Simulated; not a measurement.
This input was run:

```yaml
crystal:
  lattice:
    - [3.75465468, 0.0, 0.0]
    - [0.0, 3.75465468, 0.0]
    - [0.0, 0.0, 3.75465468]
  atoms:
    - { symbol: Hg, position: [0.5, 0.5, 0.5] }
    - { symbol: Ca, position: [0.0, 0.0, 0.0] }
hamiltonian:
  xc: lda
  pseudopotentials: { kind: paw }
kpoints:
  mp_grid: { grid: [5, 5, 5] }
  band_path:
    path:
      - [[0.0, 0.0, 0.0], [0.0, 0.5, 0.0], [0.5, 0.5, 0.0], [0.0, 0.0, 0.0], [0.5, 0.5, 0.5], [0.0, 0.5, 0.0]]
      - [[0.5, 0.5, 0.0], [0.5, 0.5, 0.5]]
    npoints: 14
scf:
  occupations: { method: fermi_dirac, width: 0.05 }
  n_extra_bands: 6
output:
  forces: true
  stress: true
  eigenvalues: true
  fatbands: true
```

System: CsCl-type CaHg, space group Pm-3m (No. 221), 2 atoms in the cell.

LDA, built-in PAW, no spin polarisation, no spin-orbit coupling, 5×5×5 k mesh, 420 eV cutoff, Fermi-Dirac smearing of 0.05 eV.

What will the band structure look like? The path is Γ–X–M–Γ–R–X|M–R.

A metal: 3 bands cross the Fermi level along this path. Bands cross the Fermi level on every line of the path. At Γ the nearest levels lie 6.70 eV below and 2.00 eV above the Fermi level.

Spin-orbit coupling is left out, which matters for Hg. The PAW data sets were made with another functional. The k mesh is thin for a metal, so its Fermi level is uncertain by some hundredths of an eV. The cell is at −4 GPa in this functional. The cell comes from a database of computed structures, and whether it is the stable form of this composition wasn't checked.

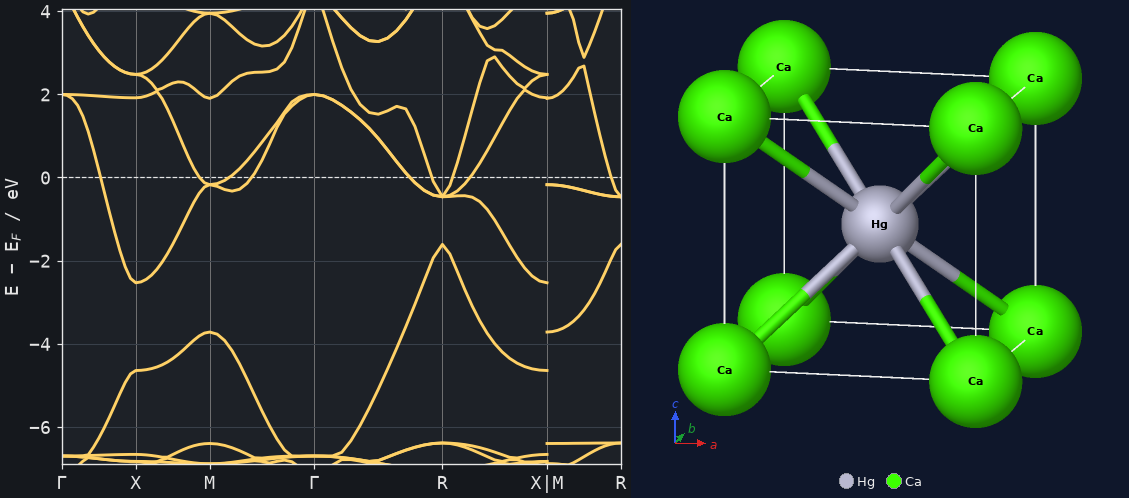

Band structure, beside the structure. Energies are counted from the Fermi level.

Cost: the LDA band structure behind this (2 atoms in its input) took 2.4 s of wall time on 2 threads of Intel Xeon at 2.7 GHz, with a peak memory of 0.34 GiB. The command was `dft run input.yaml --threads 2 --pin off --max-ram 5632MiB --backend cpu --events-out ev --progress --plain --runs-dir out`. The host was shared with other jobs. The program was a development build.
